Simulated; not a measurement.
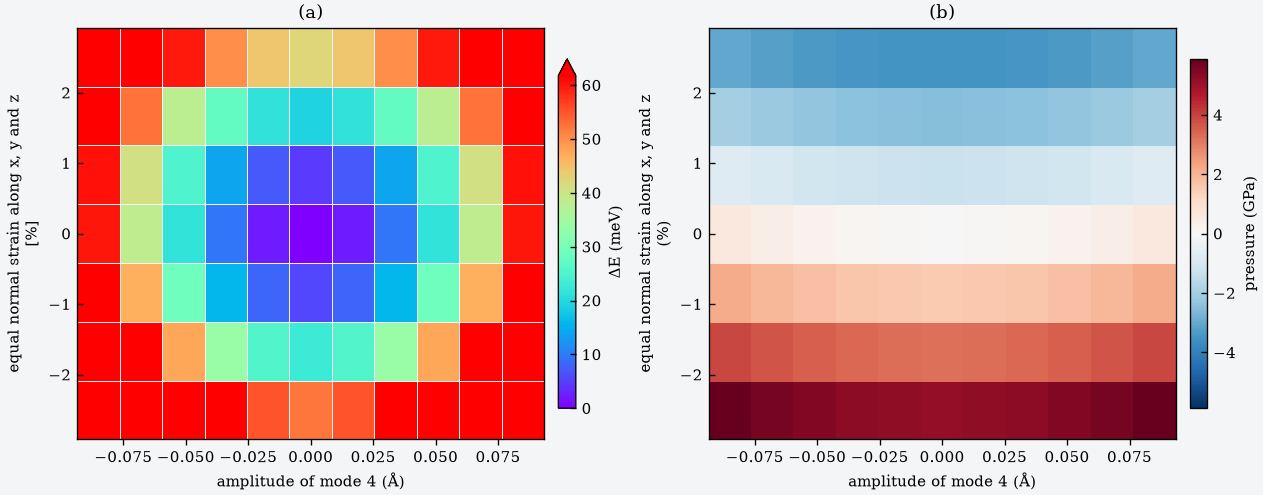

ZnSe (F-43m, No. 216; 2 atoms in the cell). The energy is mapped over a normal mode and a strain (zone-centre modes of the 2-atom cell of this scan). First axis: amplitude of mode 4 (195 cm⁻¹), largest displacement in the unstrained cell. Second axis: equal normal strain along x, y and z. Nothing is relaxed (the pattern is fixed in fractional coordinates). The scan uses an 11 × 7 grid; 42 points were computed and 35 follow by symmetry. Points are written as (first, second). Energies: meV per cell, counted from the lowest grid point. The calculation used an electronic-structure code, DFT PBE, scalar-relativistic, plane waves, PAW. Settings: cutoff 520 eV, k-mesh 8×8×8, gaussian smearing 0.05 eV, no spin polarisation.

Panel (a) is the energy and panel (b) the computed pressure on the same grid.

The picture shows one coloured cell a grid point, one colour for all values above the top of the scale.

> How does the pressure vary over the map, and what is it at the lowest grid point?

It runs from −3.5 GPa at (0.000 Å, 2.50 %) to 5.9 GPa at (−0.085 Å, −2.50 %). At the lowest grid point, (0.000 Å, 0.00 %), it is 0.0 GPa.

PAW datasets: the set soft_1.

Timing: the run behind this (2 atoms in its input) took 7.2 min on one thread of Intel Xeon Platinum 8259CL (Skylake/Cascade Lake). Launch command: `dft run input.yaml --threads 1 --pin off --max-ram 2048MiB --backend cpu --events-out ev --progress --plain --runs-dir out`. The host was shared, so the time is rough. The program was a development build.
